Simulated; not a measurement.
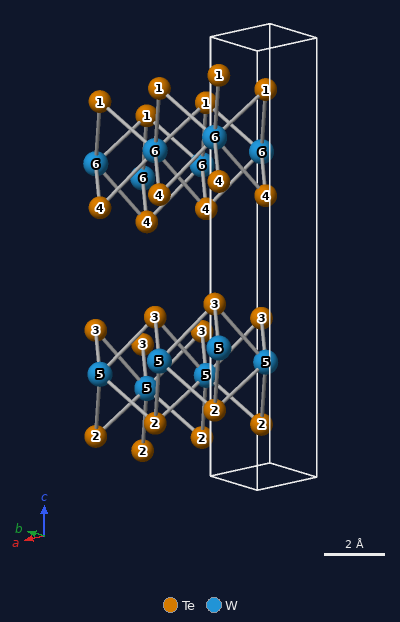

Figure 1. The input geometry (ball-and-stick view of the cell of the calculation, repeated 3 × 2 × 1, seen at an oblique angle; atoms are numbered from 1 in the order of the input). Near neighbours in the crystal (not all of them lie inside the picture): Te has 3 W at 2.73 Å; W has 6 Te at 2.73 Å.

Run report: WTe$_{2}$, single-point calculation

- system: WTe$_{2}$ (P6₃/mmc, 6 atoms in the cell)
- method: DFT PBE+D3(BJ), scalar-relativistic, plane waves, PAW, no spin polarisation

The structure derives from a Materials Project entry. Figures and captions count atoms from 1; the log counts them from 0 in places.

**Input**
```yaml
crystal:
  lattice:
    - [3.5615466478, 0.0, 0.0]
    - [-1.7807733239, 3.0843898738, 0.0]
    - [0.0, 0.0, 14.8472257]
  atoms:
    - { symbol: Te, position: [0.33333333, 0.66666667, 0.8708151] }
    - { symbol: Te, position: [0.66666667, 0.33333333, 0.1291849] }
    - { symbol: Te, position: [0.66666667, 0.33333333, 0.3708151] }
    - { symbol: Te, position: [0.33333333, 0.66666667, 0.6291849] }
    - { symbol: W, position: [0.33333333, 0.66666667, 0.25] }
    - { symbol: W, position: [0.66666667, 0.33333333, 0.75] }
basis:
  ecutwfc: 420
kpoints:
  mp_grid: { grid: [6, 6, 2] }
hamiltonian:
  xc: pbe
  dispersion: d3bj
scf:
  occupations: { method: gaussian, width: 0.1 }
output:
  forces: true
  stress: true
  eigenvalues: true
```

Launch command:
```bash
dft run input.yaml --threads 4 --pin off --max-ram 10240MiB --backend cpu --events-out ev --progress --plain --runs-dir out
```

**Log**
```
Engine: dft, x86_64-unknown-linux-gnu
Pseudopotentials: kind: paw
Pseudopotential: Te, paw, valence charge 16, recommended cutoff 420 eV (normal), Te.paw
Pseudopotential: W, paw, valence charge 14, recommended cutoff 420 eV (normal), W.paw
Functional definition: PBE
  parameter kappa = 0.804
  parameter beta = 0.06672455060314922
  exchange = pbe_x(kappa = kappa, mu = beta*pi^2/3)
  correlation = pbe_c(beta = beta)
Crystal: 6 atoms, lattice volume = 163.100 Å³
Basis set: ecut = 420 eV, 3163 PW (Γ), exchange–correlation on 48×48×200 points (8 copies of the dense FFT grid, shifted against one another)
Bands: 56, of which v1, the nominal top of the filled ones, is band 46 counted from 1 (45 counted from 0)
Symmetry: 24 space group operations
Space group: P63/mmc (ITA 194), of the structure as read, at distance tolerance 5.5e-5 Å
k-points: 14 of 72
Non-local potential: Te, projectors of the file, l = 0: 2, l = 1: 2, l = 2: 2, l = 3: 2
Non-local potential: W, projectors of the file, l = 0: 3, l = 1: 2, l = 2: 2, l = 3: 1
PAW form: soft (Blöchl's): semilocal exchange-correlation on the pseudo side does not see the compensation charge
PAW one-centre angular grid: Te, 590 points (default); XC on 64 Gauss nodes
PAW one-centre angular grid: W, 590 points (default); XC on 64 Gauss nodes
Initial density: superposition of atomic densities (neutral atoms: chi_scale 0, normalization atom), corrected by the library's trained network
Initial wavefunctions: pseudopotential atomic-orbital guess
Functional: x = pbe(κ = 0.804, μ = 0.2195149727645171), c = pbe(β = 0.06672455060314922)
SCF iter   1: F=—  HF=-48692.794279 eV  |F-HF|=—  |Δ(HF+E_count)|=         —  Δρ=4.03e-3  dr2=1.29e-2  ethr=1.77e-3  ⟨swp⟩=6.9  Hψ=3408  notcnv=0
preconditioner: auto → Resta (q_TF=auto, 2.480 Å⁻¹)  ε∞=6.2  [insulator: Δε(μ)=0.956 eV  Ē_g=7.621 eV  σ=0.100 eV  W_gap=1.00  n_scr=52 (ndim 8)  ℏωp=17.4 eV  f_vac=0.079  D(μ)=0.00/eV (n_scr^D=0)  ε∞_Penn≈6.2]
SCF iter   2: F=—  HF=-48692.801434 eV  |F-HF|=—  |Δ(HF+E_count)|=   7.15e-3  Δρ=2.30e-3  dr2=3.60e-3  ethr=1.40e-5  ⟨swp⟩=2.0  Hψ=1083  notcnv=0
SCF iter   3: F=—  HF=-48692.805438 eV  |F-HF|=—  |Δ(HF+E_count)|=   4.00e-3  Δρ=6.84e-4  dr2=1.70e-3  ethr=3.92e-6  ⟨swp⟩=2.0  Hψ=987  notcnv=0
automatic band count: iteration 3 solves 54 bands in place of 56: the levels show a gap, and the empty bands left out lie too high to hold charge; the band table lists the bands solved (type scf.n_extra_bands for more)
SCF iter   4: F=—  HF=-48692.805444 eV  |F-HF|=—  |Δ(HF+E_count)|=   6.27e-6  Δρ=1.43e-4  dr2=5.45e-5  ethr=1.85e-6  ⟨swp⟩=2.0  Hψ=923  notcnv=0
SCF iter   5: F=—  HF=-48692.805422 eV  |F-HF|=—  |Δ(HF+E_count)|=   2.21e-5  Δρ=5.46e-5  dr2=8.46e-6  ethr=5.93e-8  ⟨swp⟩=2.0  Hψ=947  notcnv=0
SCF iter   6: F=—  HF=-48692.805432 eV  |F-HF|=—  |Δ(HF+E_count)|=   1.03e-5  Δρ=1.87e-5  dr2=1.27e-6  ethr=9.19e-9  ⟨swp⟩=2.0  Hψ=977  notcnv=0
SCF iter   7: F=—  HF=-48692.805433 eV  |F-HF|=—  |Δ(HF+E_count)|=   6.97e-7  Δρ=6.94e-6  dr2=2.04e-7  ethr=1.38e-9  ⟨swp⟩=2.0  Hψ=948  notcnv=0
SCF iter   8: F=-48692.805433 eV  HF=-48692.805433 eV  |F-HF|=5.60e-10  |Δ(HF+E_count)|=   2.28e-8  Δρ=1.51e-6  dr2=5.13e-9  ethr=1.09e-10  ⟨swp⟩=7.8  Hψ=2878  notcnv=0
SCF 1 converged in 8 iterations: F = -48692.805433 eV  dr2 = 5.13e-9
  greatest PAW one-centre occupation: 0.999 electrons in one spin orbital (limit 2), on the W atom at site 5 (counted from 0), in its partial waves of l = 0
```

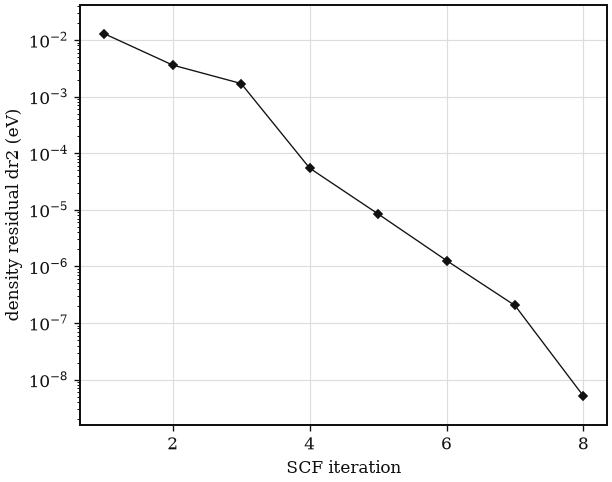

Figure 2. Convergence of the self-consistent field: density residual dr2 against the SCF iteration. The residual falls at every step.

```
SCF converged after 8 iterations
Free energy (F): -48692.805433 eV
Harris-Foulkes:  -48692.805433 eV  (|F-HF|=5.60e-10)
Internal energy: -48692.805433 eV  (E = F + TS)
E sigma→0 (E₀):  -48692.805433 eV
Fermi energy:    11.941331 eV
--- Per-component energies (eV) ---
  E_band       = -1331.192982
  E_kinetic    = 1625.174525
  E_local      = -8266.795264  (includes V_loc(G=0)·N_el)
  E_nonlocal   = -1236.528284
  E_hartree    = 4607.645111
  E_xc         = -1031.129180
  E_vxc        = -894.503629  (∫ρ·V_xc dr)
  E_paw        = -35776.977874  (= ΣΔE_a)
  E_vpaw       = -1773.829419  (= ΣTr[D̂ρ^β])
  E_aug_tail   = -0.000836  (compensation charges beyond the density's cutoff)
  E_ewald      = -8611.258353
  E_disp       = -2.935277  (pairwise vdW)
  E_smearing   = -0.000000  (= −TS)
  E_closure    = -0.000000  (closes the sum)
  Σ components = -48692.805433   (vs F -48692.805433, Δ=0.00e0)
--- Forces (eV/Å), atoms counted from 1 ---
  atom   1  Te    -0.00000000     0.00000000     0.26713737
  atom   2  Te    -0.00000000    -0.00000000    -0.26713737
  atom   3  Te    -0.00000000    -0.00000000     0.26713737
  atom   4  Te    -0.00000000     0.00000000    -0.26713737
  atom   5  W     -0.00000000     0.00000000     0.00000000
  atom   6  W     -0.00000000    -0.00000000     0.00000000
  max |Σ_I F_I| component: 3.35e-17 eV/Å
--- Stress (GPa, compression-positive) ---
       -2.179790      -0.000000       0.000000
       -0.000000      -2.179790       0.000000
        0.000000       0.000000      -0.710092
  P = ⅓ Tr σ = -1.6899 GPa (-16.899 kbar)
--- Band table (eV; the first three rows and the last of 14) ---
  k-point 0: bands = ["-62.4521", "-62.4521", "-26.7052", "-26.7052", "-26.6983", "-26.6983", "-26.6983", "-26.6983", "-25.2023", "-25.2023", "-25.2022", "-25.2022", "-25.1904", "-25.1904", "-25.1904", "-25.1904", "-25.1425", "-25.1425", "-25.1422", "-25.1422", "-25.1325", "-25.1320", "-25.1297", "-25.1297", "-25.1294", "-25.1294", "-25.1224", "-25.1219", "-1.6725", "-1.5569", "-0.5102", "-0.2933", "5.4627", "6.1906", "8.6954", "9.5147", "9.5147", "9.5215", "9.5215", "10.4390", "10.4390", "10.4562", "10.4562", "10.5265", "10.6328", "11.3856", "14.4240", "14.4240", "14.4731", "14.4731", "14.6827", "14.6827", "14.7979", "14.7979"]
  k-point 1: bands = ["-62.4521", "-62.4521", "-26.7052", "-26.7052", "-26.6983", "-26.6983", "-26.6983", "-26.6983", "-25.2022", "-25.2022", "-25.2022", "-25.2022", "-25.1904", "-25.1904", "-25.1904", "-25.1904", "-25.1424", "-25.1424", "-25.1424", "-25.1424", "-25.1322", "-25.1322", "-25.1295", "-25.1295", "-25.1295", "-25.1295", "-25.1221", "-25.1221", "-1.6191", "-1.6191", "-0.3985", "-0.3985", "5.7794", "5.7794", "9.4297", "9.4297", "9.5181", "9.5181", "9.5181", "9.5181", "10.4476", "10.4476", "10.4476", "10.4476", "11.2268", "11.2268", "14.4432", "14.4432", "14.4432", "14.4432", "14.7455", "14.7455", "14.7455", "14.7455"]
  k-point 2: bands = ["-62.4514", "-62.4514", "-26.7185", "-26.7185", "-26.7101", "-26.7101", "-26.7047", "-26.7047", "-25.1977", "-25.1977", "-25.1975", "-25.1975", "-25.1932", "-25.1932", "-25.1878", "-25.1878", "-25.1430", "-25.1427", "-25.1380", "-25.1378", "-25.1360", "-25.1356", "-25.1273", "-25.1271", "-25.1268", "-25.1263", "-25.1199", "-25.1195", "-1.2834", "-1.1690", "-0.2546", "-0.0553", "5.9057", "6.6209", "8.4328", "8.5555", "8.5882", "9.2397", "9.8190", "9.8380", "9.9409", "9.9687", "10.1572", "10.6422", "10.8349", "11.0205", "13.2968", "13.6868", "13.7057", "13.9166", "14.0156", "14.1674", "14.7666", "14.9171"]
  k-point 13: bands = ["-62.4488", "-62.4488", "-26.7652", "-26.7652", "-26.7512", "-26.7512", "-26.7267", "-26.7267", "-25.1924", "-25.1924", "-25.1912", "-25.1912", "-25.1889", "-25.1889", "-25.1777", "-25.1777", "-25.1484", "-25.1484", "-25.1475", "-25.1475", "-25.1183", "-25.1183", "-25.1162", "-25.1162", "-25.1129", "-25.1129", "-25.1114", "-25.1114", "0.7895", "0.7895", "1.0705", "1.0705", "6.4085", "6.4085", "6.6730", "6.6730", "7.3447", "7.3447", "7.9854", "7.9854", "8.4294", "8.4294", "9.5247", "9.5247", "11.3902", "11.3902", "12.4234", "12.4234", "13.5061", "13.5061", "14.2167", "14.2167", "15.2947", "15.2947"]
```

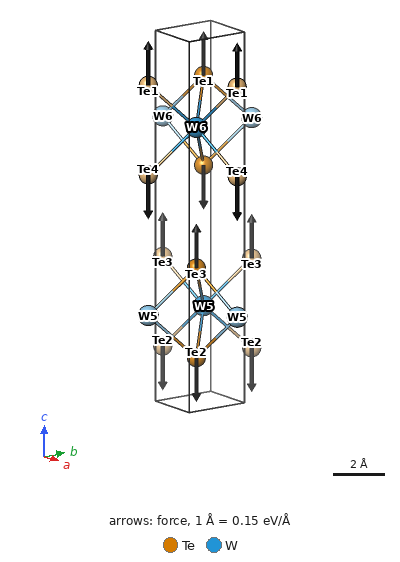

Figure 3. Forces on the atoms as black arrows (ball-and-stick view of the cell of the calculation, seen slightly off an axis; neighbours outside the cell are drawn fainter; atoms are numbered from 1 in the order of the input). The largest act on all 4 Te atoms (0.27 eV/Å). The geometry is not a stationary point of this energy.

**Summary**

- outcome: converged
- space group (tolerance 0.01 Å): P6₃/mmc (194)
- electrons treated: 92
- free energy: −48692.8054 eV
- Fermi energy: 11.941 eV
- gap on the k-point mesh: 0.95 eV
- pressure: −1.69 GPa
- largest force (length of the vector): 0.267 eV/Å
- hardware: 4 threads of AMD EPYC (Zen 3), 64 GiB of memory available, shared host
- wall time: 1.7 s (CPU time 6.1 s)
- peak memory: 0.62 GiB

**Notes**

Spin–orbit coupling is left out, which matters for W.
